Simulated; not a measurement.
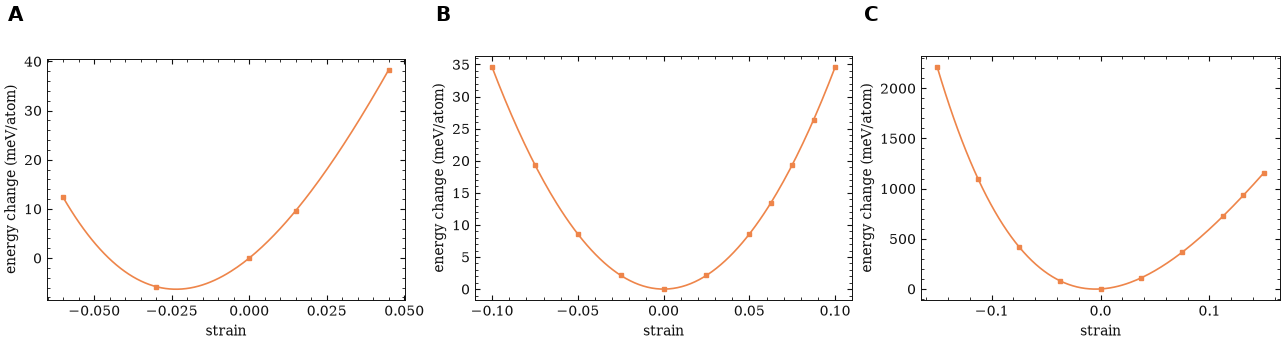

Each panel shows the energy change against strain for one of these solids: C, Fmmm (No. 69), 8.7 Å³/atom, strain pattern [1, 1, 0, 0, 0, 0]; HgPd, P4/mmm (No. 123), 16.9 Å³/atom, strain pattern [0, 1, 0, 0, 0, 0]; MgS, F-43m (No. 216), 22.7 Å³/atom, strain pattern [0, 0, 0, 0, 0, 1].

Calculation: homogeneous strain of a crystal along one Voigt pattern with engineering shear, fractional coordinates fixed, by plane-wave density functional theory with PAW datasets, free energies less that of the undisturbed cell, pressure positive in compression; scalar-relativistic. Level: LDA, no spin polarisation.

Match the panels to the solids.

A is HgPd (energy change from −5.81 meV/atom to 38.30 meV/atom); B is MgS (energy change from 0.00 meV/atom to 34.58 meV/atom); C is C (energy change from 0 meV/atom to 2210 meV/atom).

For C, limits of the calculation: gap closes along the scan on a mesh chosen for the insulator; reference crystal is not relaxed.

For HgPd, limits of the calculation: reference crystal is not relaxed.

For MgS, limits of the calculation: reference crystal is not relaxed.

Cost: 22 of the runs behind this (LDA single point; inputs of 2 atoms) needed 2.5 to 41 s of wall time each (median 7.4 s), on one thread of Arm Neoverse N1. Launch command: `dft run input.yaml --threads 1 --pin off --max-ram 1228MiB --backend cpu --events-out ev --progress --plain --runs-dir out`. The hosts were shared, and the program was a development build.
